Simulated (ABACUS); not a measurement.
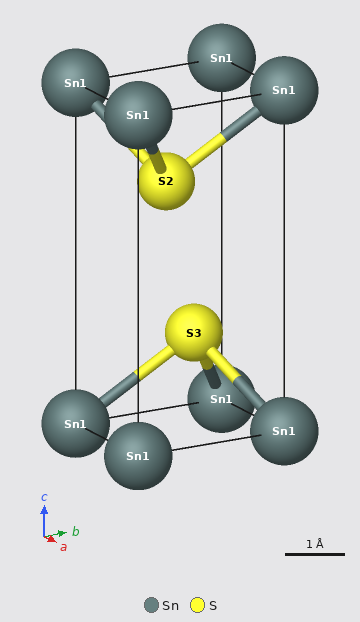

*The structure as given in the input (ball-and-stick view of the cell of the calculation, seen slightly off an axis; atoms are numbered from 1 in the order of the input).*

# SnS2: band-structure run (part 1 of 2)

SnS2 (P-3m1, 3 atoms in the cell), computed with Kohn-Sham DFT of a periodic cell, r2SCAN, SG15 ONCV 1.2 PBE, no spin polarisation (ABACUS 3.10.1).

The structure derives from an entry of the Crystallography Open Database. It belongs to a series of runs on one base structure; here: bands on the converged density.

**Input file**
```
INPUT_PARAMETERS
suffix              SnS2
calculation         nscf
basis_type          lcao
pseudo_dir          ./
orbital_dir         ./
symmetry            -1
dft_functional      MGGA_X_R2SCAN+MGGA_C_R2SCAN
ecutwfc             100.0
pseudo_rcut         10
nspin               1
nbands              23
ks_solver           genelpa
smearing_method     fd
smearing_sigma      0.00367493
scf_thr             1e-07
scf_nmax            100
mixing_type         broyden
mixing_beta         0.7
mixing_tau          1
init_chg            file
out_band            1
```

**File STRU**
```
ATOMIC_SPECIES
Sn 118.7100 Sn_ONCV_PBE-1.2.upf
S 32.0600 S_ONCV_PBE-1.2.upf

NUMERICAL_ORBITAL
Sn_confined-atom_8au_2s2p2d.orb
S_confined-atom_7au_2s2p1d.orb

LATTICE_CONSTANT
1.8897261246

LATTICE_VECTORS
3.6390000000 0.0000000000 0.0000000000
-1.8195000000 3.1514664444 0.0000000000
0.0000000000 0.0000000000 5.8680000000

ATOMIC_POSITIONS
Direct

Sn
0.0
1
0.0000000000 0.0000000000 0.0000000000 1 1 1

S
0.0
2
0.6666666667 0.3333333333 0.7500000000 1 1 1
0.3333333333 0.6666666667 0.2500000000 1 1 1
```

**File KPT**
```
K_POINTS
12
Line
0.00000000 0.00000000 0.00000000 10 // G
0.50000000 0.00000000 0.00000000 10 // M
0.33333333 0.33333333 0.00000000 10 // K
0.00000000 0.00000000 0.00000000 10 // G
0.00000000 0.00000000 0.50000000 10 // A
0.50000000 0.00000000 0.50000000 10 // L
0.33333333 0.33333333 0.50000000 10 // H
0.00000000 0.00000000 0.50000000 1 // A
0.50000000 0.00000000 0.50000000 10 // L
0.50000000 0.00000000 0.00000000 1 // M
0.33333333 0.33333333 0.00000000 10 // K
0.33333333 0.33333333 0.50000000 1 // H
```

Run as:
```bash
OMP_NUM_THREADS=1 mpirun -np 4 abacus > log
```

**Output**
```
ABACUS v3.10.1

               Atomic-orbital Based Ab-initio Computation at UStc

 ------------------------------------------------------------------------------------

 READING GENERAL INFORMATION
                           global_out_dir = OUT.SnS2/
                           global_in_card = INPUT
                               pseudo_dir = ./
                              orbital_dir = ./
                                    DSIZE = 4
                                    GSIZE = 1

 READING UNITCELL INFORMATION
                                    ntype = 2
                  lattice constant (Bohr) = 1.88973
              lattice constant (Angstrom) = 1

 READING ATOM TYPE 1
                               atom label = Sn
                      L=0, number of zeta = 2
                      L=1, number of zeta = 2
                      L=2, number of zeta = 2
             number of atom for this type = 1

 READING ATOM TYPE 2
                               atom label = S
                      L=0, number of zeta = 2
                      L=1, number of zeta = 2
                      L=2, number of zeta = 1
             number of atom for this type = 2

                        TOTAL ATOM NUMBER = 3
DIRECT COORDINATES
    atom                   x                   y                   z     mag                  vx                  vy                  vz
taud_Sn1            0.0000000000        0.0000000000        0.0000000000  0.0000        0.0000000000        0.0000000000        0.0000000000
taud_S1            0.6666666667        0.3333333333        0.7500000000  0.0000        0.0000000000        0.0000000000        0.0000000000
taud_S2            0.3333333333        0.6666666667        0.2500000000  0.0000        0.0000000000        0.0000000000        0.0000000000

                          Volume (Bohr^3) = 454.131
                             Volume (A^3) = 67.2952

 Lattice vectors: (Cartesian coordinate: in unit of a_0)
               +3.639                  +0                  +0
              -1.8195            +3.15147                  +0
                   +0                  +0              +5.868
 Reciprocal vectors: (Cartesian coordinate: in unit of 2 pi/a_0)
            +0.274801           +0.158656                  -0
                   -0           +0.317313                  -0
                   +0                  -0           +0.170416
 The esolver type has been set to : ksdft_lcao

                PAO radial cut off (Bohr) = 10

 Read in pseudopotential file is Sn_ONCV_PBE-1.2.upf
                     pseudopotential type = NC
          exchange-correlation functional = PBE
                 nonlocal core correction = 0
                        valence electrons = 14
                                     lmax = 2
                           number of zeta = 0
                     number of projectors = 6
                           L of projector = 0
                           L of projector = 0
                           L of projector = 1
                           L of projector = 1
                           L of projector = 2
                           L of projector = 2
 XC functional updated to : MGGA_X_R2SCAN+MGGA_C_R2SCAN
          exchange-correlation functional = MGGA_X_R2SCAN+MGGA_C_R2SCAN
                PAO radial cut off (Bohr) = 10

 Read in pseudopotential file is S_ONCV_PBE-1.2.upf
                     pseudopotential type = NC
          exchange-correlation functional = PBE
                 nonlocal core correction = 0
                        valence electrons = 6
                                     lmax = 1
                           number of zeta = 0
                     number of projectors = 4
                           L of projector = 0
                           L of projector = 0
                           L of projector = 1
                           L of projector = 1
 XC functional updated to : MGGA_X_R2SCAN+MGGA_C_R2SCAN
          exchange-correlation functional = MGGA_X_R2SCAN+MGGA_C_R2SCAN
     initial pseudo atomic orbital number = 0

 SETUP THE ELECTRONS NUMBER
            electron number of element Sn = 14
      total electron number of element Sn = 14
             electron number of element S = 6
       total electron number of element S = 12
            AUTOSET number of electrons:  = 26
                           occupied bands = 13
                                   NLOCAL = 44
                                   NBANDS = 23
                                   NBANDS = 23
                                   NLOCAL = 44

%%%%%%%%%%%%%%%%%%%%%%%%%%%%%%%%%%%%%%%%%%%%%%%%%%%%%%%%%%%%%%%%%%%%%%%%%%%%%%%%%%%%%%%%%%%%%%%%%%%%%%%%%%
 Warning: the number of valence electrons in pseudopotential > 4 for Sn: [Kr] 4d10 5s2 5p2
 Pseudopotentials with additional electrons can yield (more) accurate outcomes, but may be less efficient.
 If you're confident that your chosen pseudopotential is appropriate, you can safely ignore this warning.
%%%%%%%%%%%%%%%%%%%%%%%%%%%%%%%%%%%%%%%%%%%%%%%%%%%%%%%%%%%%%%%%%%%%%%%%%%%%%%%%%%%%%%%%%%%%%%%%%%%%%%%%%%

 SETUP THE PLANE WAVE BASIS
 energy cutoff for charge/potential (unit:Ry) = 400
            fft grid for charge/potential = [ 45, 45, 72 ]
                        fft grid division = [ 5, 5, 3 ]
        big fft grid for charge/potential = [ 9, 9, 24 ]
                                     nbxx = 486
                                     nrxx = 36450

 SETUP PLANE WAVES FOR CHARGE/POTENTIAL
                    number of plane waves = 61271
                         number of sticks = 1285

 PARALLEL PW FOR CHARGE/POTENTIAL
     PROC   COLUMNS(POT)             PW
        1            321          15315
        2            321          15317
        3            322          15324
        4            321          15315
 --------------- sum -------------------
        4           1285          61271
                            number of |g| = 2641
                                  max |g| = 36.1606
                                  min |g| = 0

----------- Double Check Mixing Parameters Begin ------------
mixing_type: broyden
mixing_beta: 0.7
mixing_gg0: 1
mixing_gg0_min: 0.1
mixing_ndim: 8
----------- Double Check Mixing Parameters End ------------

 SETUP K-POINTS
                                    nspin = 1
                                   nkstot = 93
K-POINTS DIRECT COORDINATES
 KPOINTS    DIRECT_X    DIRECT_Y    DIRECT_Z  WEIGHT
       1  0.00000000  0.00000000  0.00000000  1.0000
       2  0.05000000  0.00000000  0.00000000  1.0000
       3  0.10000000  0.00000000  0.00000000  1.0000
       4  0.15000000  0.00000000  0.00000000  1.0000
       5  0.20000000  0.00000000  0.00000000  1.0000
       6  0.25000000  0.00000000  0.00000000  1.0000
       7  0.30000000  0.00000000  0.00000000  1.0000
       8  0.35000000  0.00000000  0.00000000  1.0000
       9  0.40000000  0.00000000  0.00000000  1.0000
      10  0.45000000  0.00000000  0.00000000  1.0000
      11  0.50000000  0.00000000  0.00000000  1.0000
      12  0.48333333  0.03333333  0.00000000  1.0000
      13  0.46666667  0.06666667  0.00000000  1.0000
      14  0.45000000  0.10000000  0.00000000  1.0000
      15  0.43333333  0.13333333  0.00000000  1.0000
      16  0.41666666  0.16666666  0.00000000  1.0000
      17  0.40000000  0.20000000  0.00000000  1.0000
      18  0.38333333  0.23333333  0.00000000  1.0000
      19  0.36666666  0.26666666  0.00000000  1.0000
      20  0.35000000  0.30000000  0.00000000  1.0000
      21  0.33333333  0.33333333  0.00000000  1.0000
      22  0.30000000  0.30000000  0.00000000  1.0000
      23  0.26666666  0.26666666  0.00000000  1.0000
      24  0.23333333  0.23333333  0.00000000  1.0000
      25  0.20000000  0.20000000  0.00000000  1.0000
      26  0.16666666  0.16666666  0.00000000  1.0000
      27  0.13333333  0.13333333  0.00000000  1.0000
      28  0.10000000  0.10000000  0.00000000  1.0000
      29  0.06666667  0.06666667  0.00000000  1.0000
      30  0.03333333  0.03333333  0.00000000  1.0000
[... 63 further k points ...]

           k-point number in this process = 93
       minimum distributed K point number = 93

[... K-POINTS CARTESIAN COORDINATES: 93 rows ...]

[... K-POINTS DIRECT COORDINATES: 93 rows ...]

 SETUP PLANE WAVES FOR WAVE FUNCTIONS
     energy cutoff for wavefunc (unit:Ry) = 100
              fft grid for wave functions = [ 45, 45, 72 ]
                    number of plane waves = 9307
                         number of sticks = 367

 PARALLEL PW FOR WAVE FUNCTIONS
     PROC   COLUMNS(POT)             PW
        1             92           2328
        2             91           2325
        3             92           2326
        4             92           2328
 --------------- sum -------------------
        4            367           9307

 SET NONLOCAL PSEUDOPOTENTIAL PROJECTORS
 SET NONLOCAL PSEUDOPOTENTIAL PROJECTORS
 max number of nonlocal projetors among all species is 6

 -------------------------------------------
 NONSELF-CONSISTENT
 -------------------------------------------

 SETUP SEARCHING RADIUS FOR PROGRAM TO SEARCH ADJACENT ATOMS
                  longest orb rcut (Bohr) = 8
   longest nonlocal projector rcut (Bohr) = 3.44
                     search radius (Bohr) = 22.9
              searching radius is (Bohr)) = 22.9
         searching radius unit is (Bohr)) = 1.89
                         PeriodicBoundary = 1
                        Radius(unit:lat0) = 12.1
                                   glayer = [ 5, 5, 4 ]
                             glayer_minus = [ 4, 4, 3 ]

Find the coordinate range of the input atom(unit:lat0).
                                  min_tau = [ -21.8, -12.6, -17.6 ]
                                  max_tau = [ 23.7, 14.7, 22 ]
                                BoxNumber = [ 9, 9, 7 ]
```

The ABACUS run behind this: 3 atoms in its input, one SCF iteration, on 4 MPI ranks of Intel Xeon Platinum 8488C (Sapphire Rapids).
